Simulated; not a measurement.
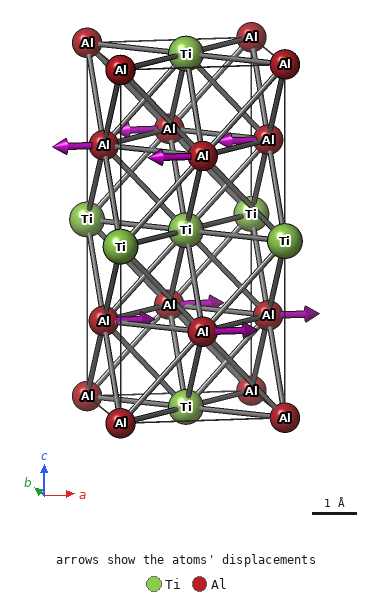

One vibrational mode of solid Ti3Al5 at the zone centre. The purple arrows are the displacements of the atoms (eigenvector over the root of the mass), of arbitrary overall length and sign. Style: ball-and-stick. Shown: the cell of the calculation, slightly off an axis.

The calculation used DFT r2SCAN, scalar-relativistic, plane waves, PAW. (plane-wave cutoff 500 eV; k-point mesh 10 × 10 × 6; occupations gaussian; smearing width 0.15 eV; no spin polarisation)

Q: Give the symmetry, activity and frequency of this mode.

A: This is the E_g mode (doubly degenerate; one member of the set is drawn) at 202 cm⁻¹, optical level 3 of 14, counted from below, Raman-active by symmetry. The Ti (1b) and Ti (1c) and Ti (1d) and Al (1a) atoms stay at rest; all motion is along a; atoms of one kind move against one another, with no net shift of their sublattice.

Cost: the r2SCAN phonon run behind this took 3.7 min on 2 threads of Intel Xeon 6975P-C (Granite Rapids), with a peak memory of 1.4 GiB. The host was shared, and the program was a development build.
